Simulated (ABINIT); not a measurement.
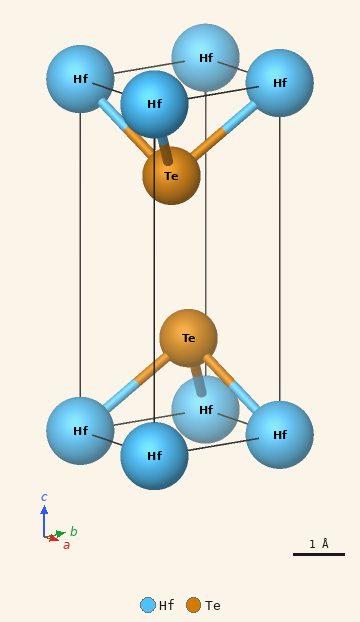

*The structure (ball-and-stick view of the cell of the calculation, seen slightly off an axis).*

Near neighbours in the crystal (not all of them lie inside the picture): Hf has 6 Te at 2.89 Å; Te has 3 Hf at 2.89 Å.

# HfTe2: single-point calculation

The run: single-point calculation of HfTe2 (3 atoms in the cell). Method and program: Kohn-Sham DFT of a periodic cell, LDA, JTH PAW LDA v2.0, no spin polarisation (ABINIT 10.8.3).

The structure derives from a Materials Project entry.

### The input
```
pp_dirpath "./"
pseudos "Hf.LDA_PW-JTH.xml, Te.LDA_PW-JTH.xml"

acell 7.5445428678 7.5445428679 13.2892395309
rprim
     1.0000000000     0.0000000000     0.0000000000
    -0.5000000000     0.8660254038     0.0000000000
     0.0000000000     0.0000000000     1.0000000000
ntypat 2
znucl 72 52
natom 3
typat 1 2 2
xred
     0.0000000000     0.0000000000     0.0000000000
     0.6666666667     0.3333333333     0.7526993500
     0.3333333333     0.6666666667     0.2473006500

ecut 17.0
pawecutdg 34.0

kptopt 1
ngkpt 5 5 2
nshiftk 1
shiftk 0.0 0.0 0.0

ixc 7

nband 16
occopt 3
tsmear 0.00183747

nstep 100
tolvrs 1.0e-9

iomode 3
prtwf 0
prtden 0
prteig 0
prtebands 0
enunit 2
```

Run on 1 thread of Arm Neoverse V1, 24 GiB of memory available, shared host.

Run as:
```bash
abinit run.abi > log 2>&1
```

### The program's output
```
.Version 10.8.3 of ABINIT
 Symmetries : space group P-3 m 1 (#164); Bravais hP (primitive hexag.)
================================================================================
 Values of the parameters that define the memory need of the present run
     intxc =       0    ionmov =       0      iscf =      17    lmnmax =      18
     lnmax =       6     mgfft =      50  mpssoang =       3    mqgrid =    3489
     natom =       3  nloc_mem =       2    nspden =       1   nspinor =       1
    nsppol =       1      nsym =      12    n1xccc =       1    ntypat =       2
    occopt =       3   xclevel =       1
       mpw =        2212          nfft =       45000          nkpt =          10
 PAW method is used; the additional fine FFT grid is defined by:
   mgfftf=        72    nfftf =    115200
================================================================================
================================================================================

--------------------------------------------------------------------------------
------------- Echo of variables that govern the present computation ------------
--------------------------------------------------------------------------------
 -outvars: echo values of preprocessed input variables --------
            acell      7.5445428678E+00  7.5445428679E+00  1.3289239531E+01 Bohr
              amu      1.78490000E+02  1.27600000E+02
             ecut      1.70000000E+01 Hartree
           enunit           2
              ixc           7
         kptrlatt        5    0    0      0    5    0      0    0    2
          kptrlen      2.65784791E+01
            natom           3
            nband          16
            ngfft          30      30      50
          ngfftdg          40      40      72
             nkpt          10
            nstep         100
             nsym          12
           ntypat           2
           occopt           3
        pawecutdg      3.40000000E+01 Hartree
           prtden           0
        prtebands           0
           prteig           0
            prtwf           0
            rprim      1.0000000000E+00  0.0000000000E+00  0.0000000000E+00
                      -5.0000000000E-01  8.6602540380E-01  0.0000000000E+00
                       0.0000000000E+00  0.0000000000E+00  1.0000000000E+00
          spgroup         164
           tolvrs      1.00000000E-09
           tsmear      1.83747000E-03 Hartree
            typat      1  2  2
           useylm           1
           xangst      0.0000000000E+00  0.0000000000E+00  0.0000000000E+00
                       1.9962000748E+00  1.1525066506E+00  5.2932548372E+00
                      -1.7639629021E-11  2.3050133012E+00  1.7391078680E+00
            xcart      0.0000000000E+00  0.0000000000E+00  0.0000000000E+00
                       3.7722714339E+00  2.1779219279E+00  1.0002801957E+01
                      -3.3334067812E-11  4.3558438558E+00  3.2864375740E+00
             xred      0.0000000000E+00  0.0000000000E+00  0.0000000000E+00
                       6.6666666667E-01  3.3333333333E-01  7.5269935000E-01
                       3.3333333333E-01  6.6666666667E-01  2.4730065000E-01
            znucl       72.00000   52.00000

================================================================================

 chkinp: Checking input parameters for consistency.

================================================================================
== DATASET  1 ==================================================================

--- !DatasetInfo
iteration_state: {dtset: 1, }
dimensions: {natom: 3, nkpt: 10, mband: 16, nsppol: 1, nspinor: 1, nspden: 1, mpw: 2212, }
cutoff_energies: {ecut:  17.0, pawecutdg:  34.0, }
electrons: {nelect:   2.40000000E+01, charge:   0.00000000E+00, occopt:   3.00000000E+00, tsmear:   1.83747000E-03, }
meta: {optdriver: 0, ionmov: 0, optcell: 0, iscf: 17, paral_kgb: 0, }
...

 Exchange-correlation functional for the present dataset will be:
  LDA: Perdew-Wang 92 LSD fit to Ceperley-Alder data - ixc=7
  J.P.Perdew and Y.Wang, PRB 45, 13244 (1992)

 Real(R)+Recip(G) space primitive vectors, cartesian coordinates (Bohr,Bohr^-1):
 R(1)=  7.5445429  0.0000000  0.0000000  G(1)=  0.1325461  0.0765255  0.0000000
 R(2)= -3.7722714  6.5337658  0.0000000  G(2)=  0.0000000  0.1530511  0.0000000
 R(3)=  0.0000000  0.0000000 13.2892395  G(3)=  0.0000000  0.0000000  0.0752489
 Unit cell volume ucvol=  6.5508344E+02 bohr^3
 Angles (23,13,12)=  9.00000000E+01  9.00000000E+01  1.20000000E+02 degrees

 Coarse grid specifications (used for wave-functions):

 getcut: wavevector=  0.0000  0.0000  0.0000  ngfft=  30  30  50
         ecut(hartree)=     17.000   => boxcut(ratio)=   2.02712

 Fine grid specifications (used for densities):

 getcut: wavevector=  0.0000  0.0000  0.0000  ngfft=  40  40  72
         ecut(hartree)=     34.000   => boxcut(ratio)=   2.01987

--- Pseudopotential description ------------------------------------------------
- pspini: atom type   1  psp file is ./Hf.LDA_PW-JTH.xml
 Pseudopotential format is: paw10
 basis_size (lnmax)=  6 (lmn_size= 18), orbitals=   0   0   1   1   2   2
 Spheres core radius: rc_sph= 2.41119446
 Shapefunction is SIN type: shapef(r)=[sin(pi*r/rshp)/(pi*r/rshp)]**2
 Radius for shape functions =  2.41119446
 Compensation charge density is not taken into account in XC energy/potential

- pspini: atom type   2  psp file is ./Te.LDA_PW-JTH.xml
 Pseudopotential format is: paw10
 basis_size (lnmax)=  4 (lmn_size=  8), orbitals=   0   0   1   1
 Spheres core radius: rc_sph= 2.31107438
 Shapefunction is SIN type: shapef(r)=[sin(pi*r/rshp)/(pi*r/rshp)]**2
 Radius for shape functions =  2.10488624
 Compensation charge density is not taken into account in XC energy/potential

   7.42829656E+03                                ecore*ucvol(ha*bohr**3)
--------------------------------------------------------------------------------

================================================================================

--- !BeginCycle
iteration_state: {dtset: 1, }
solver: {iscf: 17, nstep: 100, nline: 4, wfoptalg: 10, }
tolerances: {tolvrs: 1.00E-09, }
...

     iter   Etot(hartree)      deltaE(h)  residm     nres2
 ETOT  1  -66.086018316610    -6.609E+01 5.100E+00 1.262E+00
 ETOT  2  -67.243088325091    -1.157E+00 3.718E-02 2.075E+00
 ETOT  3  -67.224966339854     1.812E-02 8.413E-03 3.897E-01
 ETOT  4  -67.222631235670     2.335E-03 2.662E-03 3.709E-02
 ETOT  5  -67.222453639979     1.776E-04 4.973E-04 2.105E-03
 ETOT  6  -67.222444600787     9.039E-06 3.385E-04 4.389E-04
 ETOT  7  -67.222441797938     2.803E-06 2.111E-04 6.069E-05
 ETOT  8  -67.222441370063     4.279E-07 1.718E-04 6.839E-06
 ETOT  9  -67.222441383636    -1.357E-08 1.037E-04 3.296E-07
 ETOT 10  -67.222441385136    -1.500E-09 8.060E-05 8.953E-08
 ETOT 11  -67.222441385274    -1.382E-10 4.810E-05 1.498E-08
 ETOT 12  -67.222441385262     1.175E-11 3.647E-05 2.719E-09
 ETOT 13  -67.222441385248     1.467E-11 2.167E-05 1.233E-10

 At SCF step   13       nres2   =  1.23E-10 < tolvrs=  1.00E-09 =>converged.

 Cartesian components of stress tensor (hartree/bohr^3)
  sigma(1 1)=  1.49388459E-04  sigma(3 2)=  0.00000000E+00
  sigma(2 2)=  1.49388458E-04  sigma(3 1)=  0.00000000E+00
  sigma(3 3)=  9.59069576E-05  sigma(2 1)=  1.33613634E-13

--- !ResultsGS
iteration_state: {dtset: 1, }
comment   : Summary of ground state results
lattice_vectors:
- [  7.5445429,   0.0000000,   0.0000000, ]
- [ -3.7722714,   6.5337658,   0.0000000, ]
- [  0.0000000,   0.0000000,  13.2892395, ]
lattice_lengths: [   7.54454,    7.54454,   13.28924, ]
lattice_angles: [ 90.000,  90.000, 120.000, ] # degrees, (23, 13, 12)
lattice_volume:   6.5508344E+02
convergence: {deltae:  1.467E-11, res2:  1.233E-10, residm:  2.167E-05, diffor: null, }
etotal    :  -6.72224414E+01
entropy   :   0.00000000E+00
fermie    :  -2.20323449E-01
cartesian_stress_tensor: # hartree/bohr^3
- [  1.49388459E-04,   1.33613634E-13,   0.00000000E+00, ]
- [  1.33613634E-13,   1.49388458E-04,   0.00000000E+00, ]
- [  0.00000000E+00,   0.00000000E+00,   9.59069576E-05, ]
pressure_GPa:  -3.8707E+00
xred      :
- [  0.0000E+00,   0.0000E+00,   0.0000E+00, Hf]
- [  6.6667E-01,   3.3333E-01,   7.5270E-01, Te]
- [  3.3333E-01,   6.6667E-01,   2.4730E-01, Te]
cartesian_forces: # hartree/bohr
- [ -2.37933145E-28,  -5.76957215E-28,  -0.00000000E+00, ]
- [  1.90346516E-28,   3.29689837E-28,   4.02226200E-03, ]
- [  4.75866291E-29,   2.47267378E-28,  -4.02226200E-03, ]
force_length_stats: {min:   6.24092790E-28, max:   4.02226200E-03, mean:   2.68150800E-03, }
...

 Integrated electronic density in atomic spheres:
 ------------------------------------------------
 Atom  Sphere_radius  Integrated_density
    1        2.41119          9.37505461
    2        2.31107          3.20033551
    3        2.31107          3.20033551

================================================================================

 ----iterations are completed or convergence reached----

 Mean square residual over all n,k,spin=   44.603E-08; max=  21.668E-06
 reduced coordinates (array xred) for    3 atoms
       0.000000000000      0.000000000000      0.000000000000
       0.666666666667      0.333333333333      0.752699350000
       0.333333333333      0.666666666667      0.247300650000
 rms dE/dt=  2.5198E-02; max dE/dt=  5.3453E-02; dE/dt below (all hartree)
    1       0.000000000000      0.000000000000      0.000000000000
    2      -0.000000000000     -0.000000000000     -0.053452803238
    3      -0.000000000000     -0.000000000000      0.053452803238

 cartesian coordinates (angstrom) at end:
    1      0.00000000000000     0.00000000000000     0.00000000000000
    2      1.99620007479720     1.15250665058159     5.29325483717786
    3     -0.00000000001764     2.30501330116318     1.73910786803486

 cartesian forces (hartree/bohr) at end:
    1     -0.00000000000000    -0.00000000000000    -0.00000000000000
    2      0.00000000000000     0.00000000000000     0.00402226200480
    3      0.00000000000000     0.00000000000000    -0.00402226200480
 frms,max,avg= 1.8961125E-03 4.0222620E-03   0.000E+00  0.000E+00  0.000E+00 h/b

 cartesian forces (eV/Angstrom) at end:
    1     -0.00000000000000    -0.00000000000000    -0.00000000000000
    2      0.00000000000000     0.00000000000000     0.20683302835853
    3      0.00000000000000     0.00000000000000    -0.20683302835853
 frms,max,avg= 9.7502025E-02 2.0683303E-01   0.000E+00  0.000E+00  0.000E+00 e/A
 length scales=  7.544542867800  7.544542867900 13.289239530900 bohr
              =  3.992400149612  3.992400149665  7.032362705213 angstroms
 Fermi (or HOMO) energy (hartree) =  -0.22032   Average Vxc (hartree)=  -0.34891
 Eigenvalues (hartree) for nkpt=  10  k points:
 kpt#   1, nband= 16, wtk=  0.02000, kpt=  0.0000  0.0000  0.0000 (reduced coord)
  -2.53447   -1.37986   -1.37934   -1.37934   -0.66613   -0.62000   -0.40223   -0.30082
  -0.30082   -0.22850   -0.20975   -0.20975   -0.19052   -0.18903   -0.18903   -0.07657
      occupation numbers for kpt#   1
   2.00000    2.00000    2.00000    2.00000    2.00000    2.00000    2.00000    2.00000
   2.00000    1.97686    0.00630    0.00630    0.00000    0.00000    0.00000    0.00000
 prteigrs : prtvol=0 or 1, do not print more k-points.

 Fermi (or HOMO) energy (eV) =  -5.99531   Average Vxc (eV)=  -9.49441
 Eigenvalues (   eV  ) for nkpt=  10  k points:
 kpt#   1, nband= 16, wtk=  0.02000, kpt=  0.0000  0.0000  0.0000 (reduced coord)
 -68.96652  -37.54798  -37.53379  -37.53379  -18.12641  -16.87112  -10.94528   -8.18580
  -8.18580   -6.21770   -5.70747   -5.70747   -5.18426   -5.14380   -5.14380   -2.08362
 prteigrs : prtvol=0 or 1, do not print more k-points.

--- !EnergyTerms
iteration_state     : {dtset: 1, }
comment             : Components of total free energy in Hartree
kinetic             :  1.01862978953280E+01
hartree             :  1.78771825586937E+01
xc                  : -1.71168448008260E+01
Ewald energy        : -4.19162367462823E+01
psp_core            :  1.13394662170965E+01
local_psp           : -2.50058229469836E+01
PAW spherical_terms : -2.25860487284122E+01
internal            : -6.72220065513860E+01
'-kT*entropy'       : -4.33341530051323E-04
total_energy        : -6.72224398929161E+01
total_energy_eV     : -1.82921577632338E+03
...

--- !EnergyTermsDC
iteration_state     : {dtset: 1, }
comment             : '"Double-counting" decomposition of free energy'
band_energy         : -1.96321354342693E+01
Ewald energy        : -4.19162367462823E+01
psp_core            :  1.13394662170965E+01
xc_dc               : -2.49534529157093E+01
PAW spherical_terms :  7.94035083544661E+00
internal            : -6.72220080437178E+01
'-kT*entropy'       : -4.33341530051323E-04
total_energy_dc     : -6.72224413852478E+01
total_energy_dc_eV  : -1.82921581693180E+03
...

--- !EnergyTermsWithPAWCore
iteration_state     : {dtset: 1, }
comment             : 'Components of total free energy, including PAW core contributions'
Total energy        : -2.86475590699890E+04
Total energy DC     : -2.86475590714814E+04
Total energy (eV)   : -7.79539794858028E+05
Total energy DC (eV): -7.79539794898636E+05
...

 Cartesian components of stress tensor (hartree/bohr^3)
  sigma(1 1)=  1.49388459E-04  sigma(3 2)=  0.00000000E+00
  sigma(2 2)=  1.49388458E-04  sigma(3 1)=  0.00000000E+00
  sigma(3 3)=  9.59069576E-05  sigma(2 1)=  1.33613634E-13

-Cartesian components of stress tensor (GPa)         [Pressure= -3.8707E+00 GPa]
- sigma(1 1)=  4.39516019E+00  sigma(3 2)=  0.00000000E+00
- sigma(2 2)=  4.39516016E+00  sigma(3 1)=  0.00000000E+00
- sigma(3 3)=  2.82168011E+00  sigma(2 1)=  3.93104884E-09

== END DATASET(S) ==============================================================
================================================================================

 -outvars: echo values of variables after computation  --------
            acell      7.5445428678E+00  7.5445428679E+00  1.3289239531E+01 Bohr
           etotal     -6.7222441385E+01
            fcart     -2.3793314544E-28 -5.7695721537E-28 -0.0000000000E+00
                       1.9034651635E-28  3.2968983736E-28  4.0222620048E-03
                       4.7586629088E-29  2.4726737802E-28 -4.0222620048E-03
            rprim      1.0000000000E+00  0.0000000000E+00  0.0000000000E+00
                      -5.0000000000E-01  8.6602540380E-01  0.0000000000E+00
                       0.0000000000E+00  0.0000000000E+00  1.0000000000E+00
           strten      1.4938845861E-04  1.4938845752E-04  9.5906957637E-05
                       0.0000000000E+00  0.0000000000E+00  1.3361363443E-13
           xangst      0.0000000000E+00  0.0000000000E+00  0.0000000000E+00
                       1.9962000748E+00  1.1525066506E+00  5.2932548372E+00
                      -1.7639629021E-11  2.3050133012E+00  1.7391078680E+00
             xred      0.0000000000E+00  0.0000000000E+00  0.0000000000E+00
                       6.6666666667E-01  3.3333333333E-01  7.5269935000E-01
                       3.3333333333E-01  6.6666666667E-01  2.4730065000E-01
 Calculation completed.
```

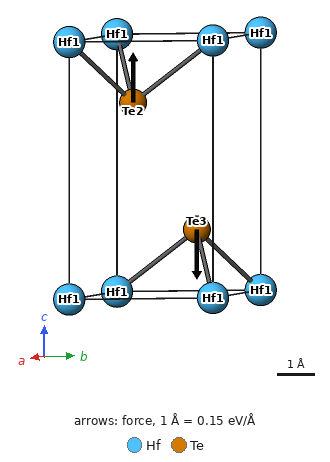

*Forces on the atoms as black arrows (ball-and-stick view of the cell of the calculation, seen at an oblique angle; atoms are numbered from 1 in the order of the input).*

The largest act on Te2, Te3 (0.21 eV/Å). The geometry is not a stationary point of this energy.

### Results in brief

| quantity | value |
| --- | --- |
| outcome | converged |
| space group (tolerance 0.01 Å) | P-3m1 (164) |
| electrons treated | 24 |
| free energy | −1829.2158 eV |
| Fermi energy | −5.995 eV |
| gap on the k-point mesh | none (metallic) |
| pressure | −3.87 GPa |
| largest force (length of the vector) | 0.207 eV/Å |
| wall time | 13 s |
| peak memory | 0.1 GiB |

Spin–orbit coupling is left out, which matters for Hf.
